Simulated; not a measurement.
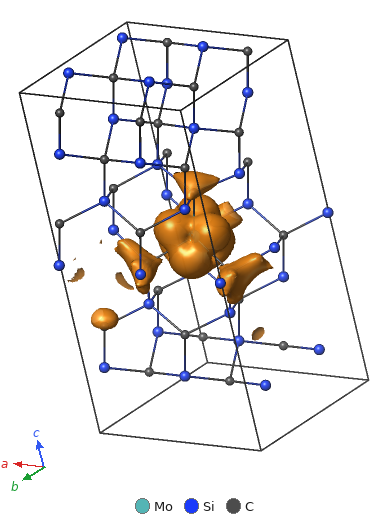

The picture shows: Mo on a silicon site in SiC (48-site supercell, relaxed). Density of the Kohn–Sham states between −0.25 and +0.25 eV from the Fermi level, scaled to one electron: orange surface at 0.008 1/Å³, in the supercell (defect at the centre) seen at an oblique angle.

Host space group Cmc2_1; k mesh 2×2×2, Gaussian smearing of 0.05 eV; spin-polarised. Periodic copies of the defect are only 6.2 Å apart, so its states may overlap. The defect started at one place with small seeded moments; other sites and spin states weren't tried.

These are results of DFT PBE, scalar-relativistic, plane waves, PAW, not measurements.

Core electrons are frozen (PAW), so the fields are smoothed inside the atomic spheres.

Q: Describe this state.

A: The summed density of these states is localised: about 85 % of it stands above the even share that like atoms far from the site hold, and about 75 % lies on the five atoms within 2.1 Å of the site, out of 48. The largest shares are on the Mo atom at the site (45 %), three C atoms 2.0 Å from the site (25 % together) and one C atom 2.0 Å from the site (under 10 %).
Shares are sums over atomic cells sized by the Bader volumes.
Projected on a minimal set of atomic orbitals, a measure other than the cells, its character is Mo 4d (55 %), C 2p (15 %) and Si 3p (15 %).
The window holds 2.5 one-electron states a cell.
The perfect supercell's gap on this k mesh is 1.9 eV (semilocal functionals narrow gaps, and a coarse mesh can miss the band edges).

Run times: 77 s (state densities), 8.6 s (perfect supercell) and 5.6 min (neutral defect), on 4 threads of Arm Neoverse N1, on a shared host.
